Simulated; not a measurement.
**MgO: 7 runs along one coordinate**

System: MgO (Amm2, 2 atoms in the cell).
Method: DFT PBE, scalar-relativistic, plane waves, PAW, no spin polarisation.

The 7 runs differ only in the geometry, by a strain of the cell at fixed fractional positions. Against run 4, the strain is εyy = η. The structure derives from a Materials Project entry.

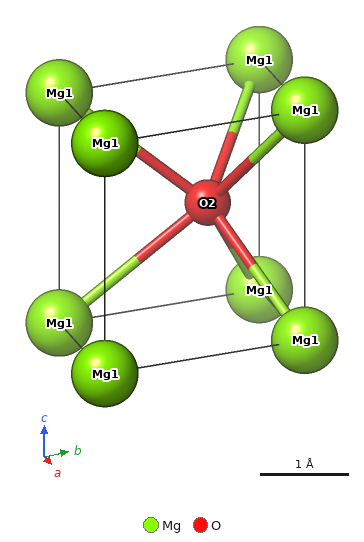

Figure 1. The structure of run 4 (ball-and-stick view of the cell of the calculation, seen slightly off an axis; atoms are numbered from 1 in the order of the input).

**Input of run 4**
```yaml
crystal:
  lattice:
    - [2.9377244759, 0.0, 0.0]
    - [-1.468862238, 2.5823061858, 0.0]
    - [0.0, 0.0, 2.6797873418]
  atoms:
    - { symbol: Mg, position: [0.0, 0.0, 0.0] }
    - { symbol: O, position: [0.3333333333, 0.6666666667, 0.5] }
basis:
  ecutwfc: 420
kpoints:
  mp_grid: { grid: [12, 12, 8] }
hamiltonian:
  xc: pbe
scf:
  occupations: { method: gaussian, width: 0.05 }
output:
  forces: true
  stress: true
  eigenvalues: true
```

Command:
```bash
dft run input.yaml --threads 1 --pin off --max-ram 2560MiB --backend cpu --events-out ev --progress --plain --runs-dir out
```

Lattice vectors (Å) and fractional positions of run 4:
```
   2.937724    0.000000    0.000000
  -1.468862    2.582306    0.000000
   0.000000    0.000000    2.679787
Mg  0.000000  0.000000  0.000000
O   0.333333  0.666667  0.500000
```

Run 5 differs from it as follows:
```diff
-    - [-1.468862238, 2.5823061858, 0.0]
+    - [-1.468862238, 2.6204683462, 0.0]
```

**Results, with one run withheld**

| run | strain parameter η (%) | free energy per atom, from the lowest run given (meV) | pressure (GPa) | gap on the mesh (eV) |
| --- | --- | --- | --- | --- |
| 1 | −7.3892 | 37.44 | 9.25 | 3.25 |
| 2 | −5.9113 | 19.56 | 6.60 | 3.23 |
| 3 | −4.4335 | 7.24 | 4.18 | 3.20 |
| 4 | 0.0000 | 0.00 | −1.82 | 2.87 |
| 5 | 1.4778 | ? | ? | ? |
| 6 | 3.6946 | 23.32 | −5.62 | 2.48 |
| 7 | 4.4335 | 30.75 | −6.27 | 2.40 |

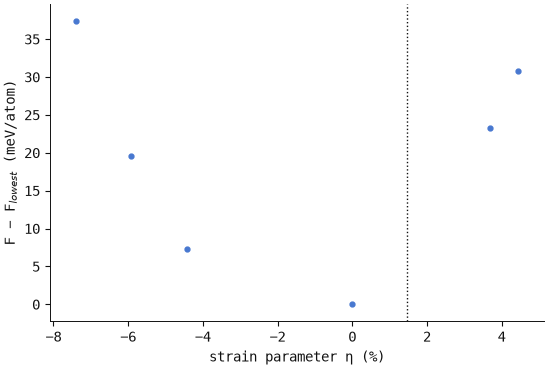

Figure 2. Free energy per atom of the runs given; the dotted line marks run 5.

Fit the runs given and predict run 5.

A cubic polynomial in the coordinate, fitted to the 6 runs given, misses them by at most 0.02 meV per atom. With x = η + 1.6010, it reads F = −2.2274 − 0.24451 x + 1.0456 x² − 0.016562 x³ (meV per atom). At run 5 it gives 6.45 meV per atom, and the run itself gives 6.43. The fit has its minimum at η = −1.4838 %. The gap on the mesh goes, without turning, from 3.25 eV in run 1 to 2.40 eV in run 7; run 5 has 2.72 eV. These are gaps of this functional on this mesh, which can miss the band edges; they aren't the measured gap.

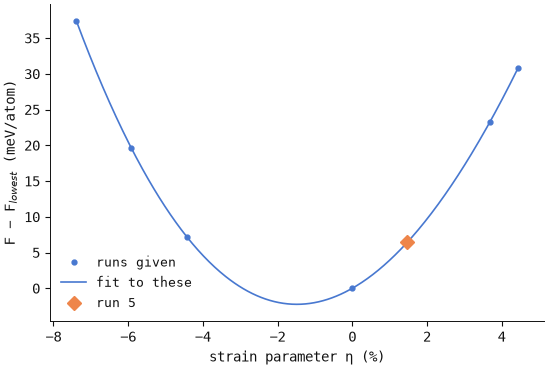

Figure 3. The fit and the withheld run.

**Output, shortened to warnings, some set-up lines, iterations and results (run 5)**
```
Basis set: ecut = 420 eV, 393 PW (Γ), exchange–correlation on 40×48×36 points (8 copies of the dense FFT grid, shifted against one another)
Symmetry: 4 space group operations
k-points: 215 of 1152 (time reversal used)
Initial density: superposition of atomic densities (neutral atoms: chi_scale 0, normalization atom), corrected by the library's trained network
[...]
SCF iter   1: F=—  HF=-2493.445208 eV  |F-HF|=—  |Δ(HF+E_count)|=         —  Δρ=1.95e-3  dr2=7.09e-4  ethr=1.77e-3  ⟨swp⟩=5.6  Hψ=15347  notcnv=0
SCF iter   2: F=—  HF=-2493.445226 eV  |F-HF|=—  |Δ(HF+E_count)|=   1.79e-5  Δρ=8.86e-4  dr2=1.45e-4  ethr=4.43e-6  ⟨swp⟩=2.6  Hψ=6067  notcnv=0
SCF iter   3: F=—  HF=-2493.445309 eV  |F-HF|=—  |Δ(HF+E_count)|=   8.30e-5  Δρ=2.03e-4  dr2=3.83e-6  ethr=9.06e-7  ⟨swp⟩=2.0  Hψ=3232  notcnv=0
SCF iter   4: F=—  HF=-2493.445310 eV  |F-HF|=—  |Δ(HF+E_count)|=   1.18e-6  Δρ=4.75e-5  dr2=1.74e-7  ethr=2.40e-8  ⟨swp⟩=2.0  Hψ=4035  notcnv=0
SCF iter   5: F=-2493.445311 eV  HF=-2493.445311 eV  |F-HF|=6.64e-9  |Δ(HF+E_count)|=   5.67e-7  Δρ=7.07e-6  dr2=4.61e-9  ethr=1.09e-9  ⟨swp⟩=2.4  Hψ=3674  notcnv=0
SCF iter   6: F=-2493.445311 eV  HF=-2493.445311 eV  |F-HF|=1.33e-10  |Δ(HF+E_count)|=   9.15e-9  Δρ=1.10e-6  dr2=1.74e-10  ethr=2.88e-11  ⟨swp⟩=1.2  Hψ=7791  notcnv=0
SCF 1 converged in 6 iterations: F = -2493.445311 eV  dr2 = 1.74e-10
SCF converged after 6 iterations
Free energy (F): -2493.445311 eV
Harris-Foulkes:  -2493.445311 eV  (|F-HF|=1.33e-10)
Internal energy: -2493.445311 eV  (E = F + TS)
E sigma→0 (E₀):  -2493.445311 eV
Fermi energy:    9.028953 eV
--- Per-component energies (eV) ---
  E_band       = -312.079166
  E_kinetic    = 253.616070
  E_local      = -1679.678991  (includes V_loc(G=0)·N_el)
  E_nonlocal   = 142.791578
  E_hartree    = 584.110217
  E_xc         = -104.551328
  E_vxc        = -133.926823  (∫ρ·V_xc dr)
  E_paw        = -450.167748  (= ΣΔE_a)
  E_vpaw       = -63.103567  (= ΣTr[D̂ρ^β])
  E_aug_tail   = 0.002437  (compensation charges beyond the density's cutoff)
  E_ewald      = -1239.567546
  E_smearing   = -0.000000  (= −TS)
  E_closure    = -0.000000  (closes the sum)
  Σ components = -2493.445311   (vs F -2493.445311, Δ=0.00e0)
--- Forces (eV/Å), atoms counted from 1 ---
  atom   1  Mg     0.00000000    -0.02208053    -0.00000000
  atom   2  O     -0.00000000     0.02207880     0.00000000
  max |Σ_I F_I| component: 1.72e-6 eV/Å
--- Stress (GPa, compression-positive) ---
       -2.261495       0.000000       0.000000
        0.000000      -8.989000       0.000000
        0.000000       0.000000       0.881673
  P = ⅓ Tr σ = -3.4563 GPa (-34.563 kbar)
```

Timing: 7 timed runs behind this (PBE single point; inputs of 2 atoms) needed 2.1 to 3 s of wall time each (median 2.3 s), on one thread of Intel Xeon 6975P-C (Granite Rapids). The hosts were shared with other jobs. The program was a development build.
